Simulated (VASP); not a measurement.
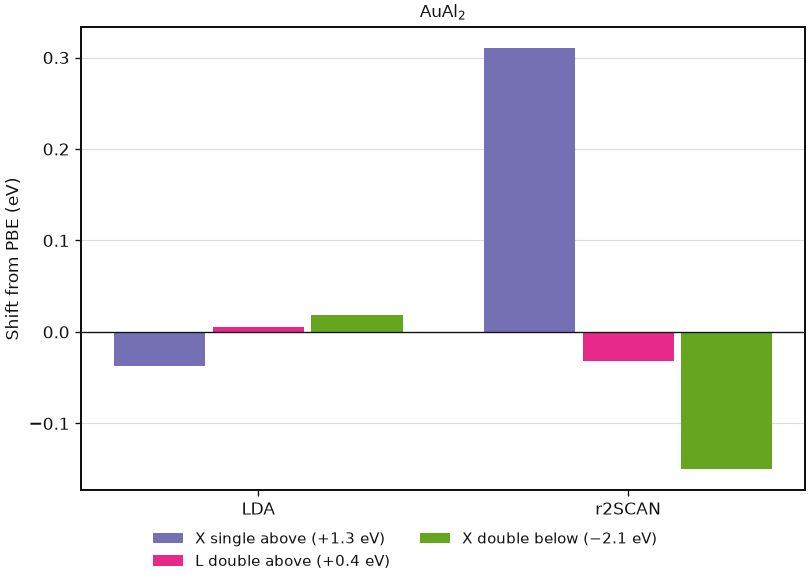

Levels near the Fermi level of fluorite-type AuAl$_{2}$, space group Fm-3m (No. 225), 3 atoms in the primitive cell (cubic a = 6.000 Å), a metal, by three methods on one cell, as shifts from PBE. Each level is counted from the Fermi level of its run and named by k point, degeneracy (spin aside) and side; the legend gives its PBE energy.

### Which method departs most from PBE, and how?

r2SCAN: it moves X single above by +0.31 eV, L double above by −0.03 eV and X double below by −0.15 eV. At these levels the other method stays within 0.04 eV of PBE.

```
method  X single above (eV)  L double above (eV)  X double below (eV)
   LDA                 1.22                 0.36                −2.10
   PBE                 1.26                 0.36                −2.12
r2SCAN                 1.57                 0.32                −2.27
```

Settings. LDA: VASP PAW LDA potentials, release 64 (Al, Au), 12×12×12 k mesh, 520 eV cutoff, Methfessel-Paxton smearing of 0.1 eV (VASP 6.6.1). PBE: VASP PAW PBE potentials, release 64 (Al, Au), 12×12×12 k mesh, 520 eV cutoff, Methfessel-Paxton smearing of 0.1 eV (VASP 6.6.1). r2SCAN: VASP PAW PBE potentials, release 64 (Al, Au), 12×12×12 k mesh, 520 eV cutoff, Methfessel-Paxton smearing of 0.1 eV (VASP 6.6.1). No run carries moments or holds spin-orbit coupling.

Spin-orbit coupling is left out, which matters for Au. r2SCAN: the PAW data sets were made with another functional. The Fermi levels are those of this mesh and smearing.

Wall times with 3 atoms in the input: PBE band structure, 45 s; LDA band structure, 56 s; r2SCAN band structure, 2.4 min. They ran on 4 MPI ranks of Intel Xeon Platinum 8259CL (Skylake/Cascade Lake). Launch command: `mpirun -np 4 vasp_std > vasp.out`. Each time covers all that its run computed. The hosts were shared with other jobs.
